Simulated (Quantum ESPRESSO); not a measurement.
# SiO2 (P3_221) in Quantum ESPRESSO: a series of runs, part 2 of 2

Quantum ESPRESSO 7.5.

## 4. Band structure, r2SCAN

The input, pw.in:

```
&CONTROL
  calculation = 'scf'
  prefix = 'pwscf'
  outdir = './tmp'
  pseudo_dir = './pseudo'
  tprnfor = .true.
  tstress = .true.
  disk_io = 'low'
/
&SYSTEM
  ibrav = 0
  celldm(1) = 8
  nat = 9
  ntyp = 2
  ecutwfc = 88
  nbnd = 33
  input_dft = 'r2scan'
  occupations = 'smearing'
  smearing = 'fd'
  degauss = 0.00367493
  nosym = .true.
/
&ELECTRONS
  conv_thr = 1d-08
  electron_maxstep = 120
  mixing_beta = 0.5
/
ATOMIC_SPECIES
Si    28.0850 Si_ONCV_PBE-1.2.upf
O     15.9990 O_ONCV_PBE-1.2.upf
CELL_PARAMETERS alat
  1.1613684664846   0.0000000000000   0.0000000000000
 -0.5806842332423   1.0057745951338   0.0000000000000
  0.0000000000000   0.0000000000000   1.2830355167864
ATOMIC_POSITIONS crystal
Si     0.4687982300    0.0000000000    0.6666666667
Si     0.5312017700    0.5312017700    0.0000000000
Si     0.0000000000    0.4687982300    0.3333333333
O      0.7314397900    0.1445383600    0.4521804000
O      0.8554616400    0.5869014300    0.1188470667
O      0.4130985700    0.2685602100    0.7855137333
O      0.2685602100    0.4130985700    0.2144862667
O      0.5869014300    0.8554616400    0.8811529333
O      0.1445383600    0.7314397900    0.5478196000
K_POINTS automatic
6 6 5 0 0 0
```

The input, bands.in:

```
&CONTROL
  calculation = 'bands'
  prefix = 'pwscf'
  outdir = './tmp'
  pseudo_dir = './pseudo'
  disk_io = 'low'
  verbosity = 'high'
/
&SYSTEM
  ibrav = 0
  celldm(1) = 8
  nat = 9
  ntyp = 2
  ecutwfc = 88
  nbnd = 33
  input_dft = 'r2scan'
  occupations = 'smearing'
  smearing = 'fd'
  degauss = 0.00367493
  nosym = .true.
/
&ELECTRONS
  conv_thr = 1d-08
  electron_maxstep = 120
  mixing_beta = 0.5
  diago_full_acc = .true.
  startingwfc = 'random'
/
ATOMIC_SPECIES
Si    28.0850 Si_ONCV_PBE-1.2.upf
O     15.9990 O_ONCV_PBE-1.2.upf
CELL_PARAMETERS alat
  1.1613684664846   0.0000000000000   0.0000000000000
 -0.5806842332423   1.0057745951338   0.0000000000000
  0.0000000000000   0.0000000000000   1.2830355167864
ATOMIC_POSITIONS crystal
Si     0.4687982300    0.0000000000    0.6666666667
Si     0.5312017700    0.5312017700    0.0000000000
Si     0.0000000000    0.4687982300    0.3333333333
O      0.7314397900    0.1445383600    0.4521804000
O      0.8554616400    0.5869014300    0.1188470667
O      0.4130985700    0.2685602100    0.7855137333
O      0.2685602100    0.4130985700    0.2144862667
O      0.5869014300    0.8554616400    0.8811529333
O      0.1445383600    0.7314397900    0.5478196000
K_POINTS crystal
60
 0.0000000000  0.0000000000  0.0000000000 1
 0.0714285714  0.0000000000  0.0000000000 1
 0.1428571429  0.0000000000  0.0000000000 1
 0.2142857143  0.0000000000  0.0000000000 1
 0.2857142857  0.0000000000  0.0000000000 1
 0.3571428571  0.0000000000  0.0000000000 1
 0.4285714286  0.0000000000  0.0000000000 1
 0.5000000000  0.0000000000  0.0000000000 1
 0.4444444444  0.1111111111  0.0000000000 1
 0.3888888889  0.2222222222  0.0000000000 1
 0.3333333333  0.3333333333  0.0000000000 1
 0.2916666667  0.2916666667  0.0000000000 1
 0.2500000000  0.2500000000  0.0000000000 1
 0.2083333333  0.2083333333  0.0000000000 1
 0.1666666667  0.1666666667  0.0000000000 1
 0.1250000000  0.1250000000  0.0000000000 1
 0.0833333333  0.0833333333  0.0000000000 1
 0.0416666667  0.0416666667  0.0000000000 1
 0.0000000000  0.0000000000  0.0000000000 1
 0.0000000000  0.0000000000  0.1000000000 1
 0.0000000000  0.0000000000  0.2000000000 1
 0.0000000000  0.0000000000  0.3000000000 1
 0.0000000000  0.0000000000  0.4000000000 1
 0.0000000000  0.0000000000  0.5000000000 1
 0.0625000000  0.0000000000  0.5000000000 1
 0.1250000000  0.0000000000  0.5000000000 1
 0.1875000000  0.0000000000  0.5000000000 1
 0.2500000000  0.0000000000  0.5000000000 1
 0.3125000000  0.0000000000  0.5000000000 1
 0.3750000000  0.0000000000  0.5000000000 1
 0.4375000000  0.0000000000  0.5000000000 1
 0.5000000000  0.0000000000  0.5000000000 1
 0.4583333333  0.0833333333  0.5000000000 1
 0.4166666667  0.1666666667  0.5000000000 1
 0.3750000000  0.2500000000  0.5000000000 1
 0.3333333333  0.3333333333  0.5000000000 1
 0.3000000000  0.3000000000  0.5000000000 1
 0.2666666667  0.2666666667  0.5000000000 1
 0.2333333333  0.2333333333  0.5000000000 1
 0.2000000000  0.2000000000  0.5000000000 1
 0.1666666667  0.1666666667  0.5000000000 1
 0.1333333333  0.1333333333  0.5000000000 1
 0.1000000000  0.1000000000  0.5000000000 1
 0.0666666667  0.0666666667  0.5000000000 1
 0.0333333333  0.0333333333  0.5000000000 1
 0.0000000000  0.0000000000  0.5000000000 1
 0.5000000000  0.0000000000  0.5000000000 1
 0.5000000000  0.0000000000  0.4166666667 1
 0.5000000000  0.0000000000  0.3333333333 1
 0.5000000000  0.0000000000  0.2500000000 1
 0.5000000000  0.0000000000  0.1666666667 1
 0.5000000000  0.0000000000  0.0833333333 1
 0.5000000000  0.0000000000  0.0000000000 1
 0.3333333333  0.3333333333  0.0000000000 1
 0.3333333333  0.3333333333  0.0833333333 1
 0.3333333333  0.3333333333  0.1666666667 1
 0.3333333333  0.3333333333  0.2500000000 1
 0.3333333333  0.3333333333  0.3333333333 1
 0.3333333333  0.3333333333  0.4166666667 1
 0.3333333333  0.3333333333  0.5000000000 1
```

Potentials or basis: SG15 PBE 1.2.

The run is started by

```bash
$ OMP_NUM_THREADS=1 mpirun -n 2 pw.x -nk 2 -in pw.in > pw.out
$ OMP_NUM_THREADS=1 mpirun -n 2 pw.x -nk 2 -in bands.in > bands.out
```

Wall time 8.2 min (2 MPI ranks of AMD EPYC 9R45 (Zen 5), shared host); peak memory 0.86 GiB.

It converged, with:

* Free energy: -2943.8884 eV
* Pressure: 1.7 GPa
* Largest force: 0.141 eV/Å
* Band gap on the k mesh: 6.53 eV, indirect (least direct gap 6.83 eV)
* Band gap along the path: 6.53 eV, indirect (least direct gap 6.83 eV)

Forces on the atoms (eV/Å):
```
Si   0.034 -0.015  0.001
Si  -0.030 -0.052  0.000
Si  -0.030  0.022 -0.001
O    0.033 -0.030 -0.087
O    0.054  0.083 -0.100
O   -0.099 -0.017 -0.088
O    0.034 -0.094  0.088
O    0.045  0.089  0.100
O   -0.042  0.014  0.087
```

Stress tensor (GPa, compression positive):
```
1.74 0.00 0.01
0.00 1.74 0.00
0.01 0.00 1.52
```

Levels at the corners of the path, in eV from the valence-band top:
```tsv
point	band 20	band 21	band 22	band 23	band 24	band 25	band 26	band 27	band 28	band 29
Γ	-1.02	-1.02	-0.69	-0.30	-0.30	6.53	10.18	10.18	10.65	10.65
M	-1.11	-1.03	-0.78	-0.27	-0.03	8.94	9.68	10.56	10.58	11.39
K	-1.22	-1.22	-0.44	-0.44	0.00	9.62	9.62	10.17	11.41	11.41
Γ	-1.02	-1.02	-0.69	-0.30	-0.30	6.53	10.18	10.18	10.65	10.65
A	-1.51	-1.21	-0.22	-0.22	-0.09	8.55	8.55	9.85	10.72	10.72
L	-1.14	-0.89	-0.85	-0.60	-0.18	9.74	10.19	10.36	10.58	10.95
H	-0.94	-0.94	-0.77	-0.57	-0.57	9.87	10.54	10.54	10.92	10.92
A	-1.51	-1.21	-0.22	-0.22	-0.09	8.55	8.55	9.85	10.72	10.72
L	-1.14	-0.89	-0.85	-0.60	-0.18	9.74	10.19	10.36	10.58	10.95
M	-1.11	-1.03	-0.78	-0.27	-0.03	8.94	9.68	10.56	10.58	11.39
K	-1.22	-1.22	-0.44	-0.44	0.00	9.62	9.62	10.17	11.41	11.41
H	-0.94	-0.94	-0.77	-0.57	-0.57	9.87	10.54	10.54	10.92	10.92
```

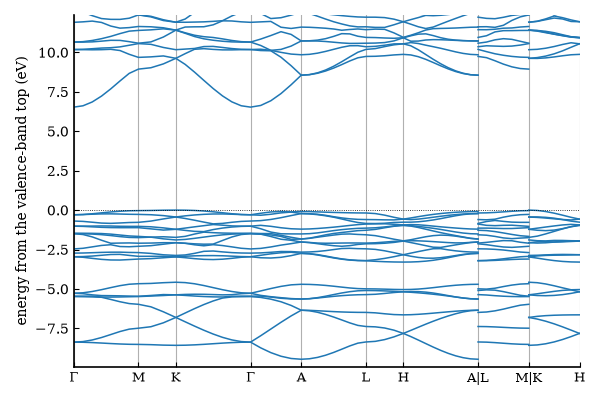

Bands along the path. Deeper bands lie below the picture.

Caveat: the potentials were made for another functional, which shifts forces and pressure; some levels on the path didn't converge.

## 5. Overview

| level | potentials or basis | cutoff (eV) | SCF threshold | symmetry | gap on the mesh (eV) | pressure (GPa) | largest force (eV/Å) |
| --- | --- | --- | --- | --- | --- | --- | --- |
| PBE | SSSP 1.3 efficiency PBE | 748 | 1.8e-09 Ry | - | 5.95 | 6.0 | 0.31 |
| PBEsol | GBRV 1.5 PBEsol | 612 | 1.8e-09 Ry | - | 5.86 | 3.0 | 0.21 |
| r2SCAN | SG15 PBE 1.2 | 1197 | 1e-08 Ry | off | 6.53 | 1.7 | 0.14 |

Alike in all rows: task band structure; no spin polarisation; cell as given; k mesh 6 × 6 × 5; smearing fermi-dirac 0.05 eV.

Caveats: the potentials were made for another functional, which shifts forces and pressure (some runs); some levels on the path didn't converge (some runs).

Total energies depend on the potentials used, so only differences within one code and one set of settings carry meaning.
